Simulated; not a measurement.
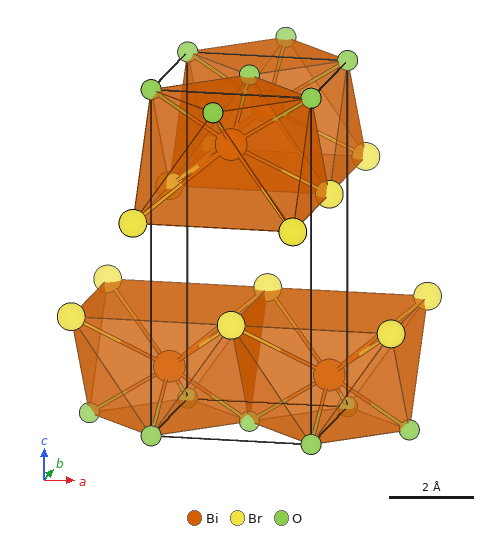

The figure gives a polyhedral picture of the atoms, viewed slightly off an axis. The conventional unit cell is outlined; an atom on or near a face, edge or corner is repeated at each equivalent position. Some atoms of the next cells are drawn as well. Cell: a = 3.93 Å, b = 3.93 Å, c = 8.53 Å, α = 90.00°, β = 90.00°, γ = 90.00°.

Provenance: a structure as deposited in the Crystallography Open Database. Earlier steps of the study may have refined or changed the cell and positions. A calculation with the program used it as input.

Q: Notes on the structure:

A: Composition: BiBrO. The atoms follow space group P4/nmm (No. 129); the Bravais lattice is primitive tetragonal. The prototype is PbFCl type. The cell comprises 2 formula units: 2 Bi, 2 Br, 2 O. The coordination shell of Bi holds four Br and four O (about 3.2 Å to Br, 2.3 Å to O). Br is coordinated by four Bi at about 3.2 Å. O sits among four Bi in a tetrahedral arrangement at about 2.3 Å. The bonds build BiBrO layers parallel to (001).

The numbers come from DFT r2SCAN, scalar-relativistic, plane waves, PAW, using E_cut = 500 eV, k-grid 6×6×4, Gaussian smearing of 0.02 eV, no spin polarisation.

Q: What is the band gap, if any?

A: A semiconductor at this level, with a gap of 2.63 eV, indirect.

Q: List the Bader charges.

A: Bi +1.88 e; Br -0.63 e; O -1.24 e.

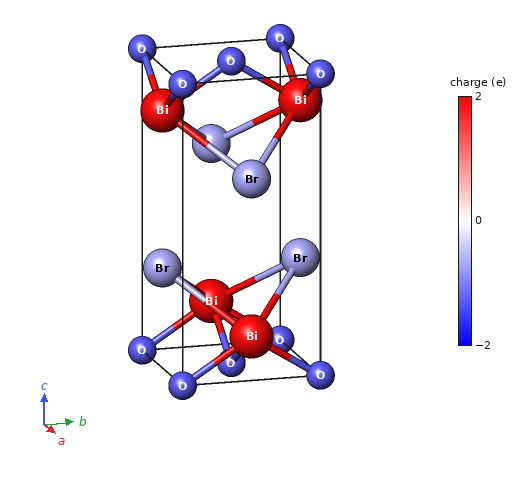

The atoms coloured by those charges. The run's cell of 6 atoms is drawn.

Q: Is the structure relaxed at this level of theory?

A: Yes. All forces vanish to within 0.01 eV/Å. The pressure is 0.0 GPa, close to zero.

Cost: a run of the r2SCAN single point behind this (6 atoms in its input) took 2.2 min on one thread of Intel Xeon Platinum 8488C (Sapphire Rapids). The command was `dft run input.yaml --threads 1 --pin off --max-ram 2560MiB --backend cpu --events-out ev --progress --plain --runs-dir out`. The host was shared with other jobs. The program was a development build.
